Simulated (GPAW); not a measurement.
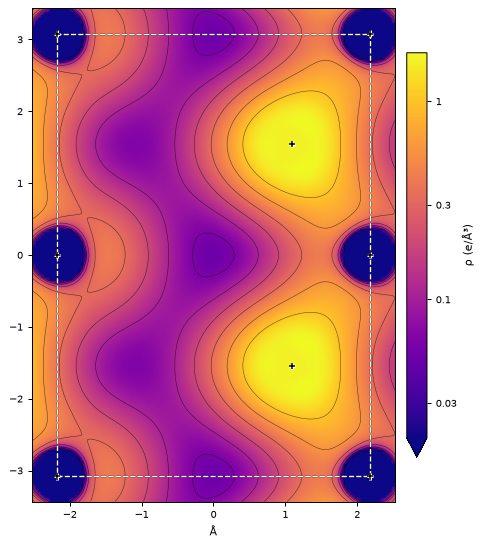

The valence electron density on a plane through atoms (crosses mark nuclei in the plane).

All numbers below come from Kohn-Sham DFT of a periodic cell, PBE, GPAW PAW data sets (gpaw-data 1.2.1) in GPAW.

Candidates:
A. SiC, a = 4.36 Å, b = 4.36 Å, c = 4.36 Å, α = 90.00°, β = 90.00°, γ = 90.00°. Space group F-43m; computed pressure about 5 GPa in this cell.
B. C, a = 2.52 Å, b = 2.52 Å, c = 4.12 Å, α = 90.00°, β = 90.00°, γ = 120.00°. Space group P6₃/mmc; computed pressure about 3 GPa in this cell.
C. CoO, a = 3.20 Å, b = 3.20 Å, c = 7.70 Å, α = 90.00°, β = 90.00°, γ = 120.00°. Space group R3m; a cell that goes back to a database of computed crystals (as listed there, or changed since), not necessarily the ambient phase; spin-polarised.

### Which system is this?

Candidate A: SiC on the (101) plane of the conventional cell, which holds Si and C. Si–C (1.89 Å): the density is about 0.89 e/Å³ at the midpoint.

Cost: 3 timed runs behind this (PBE single point; inputs of 2 to 4 atoms) needed 14 to 79 s of wall time each, on one thread of Arm Neoverse V1 or Intel Xeon 6975P-C (Granite Rapids). The hosts were shared with other jobs.
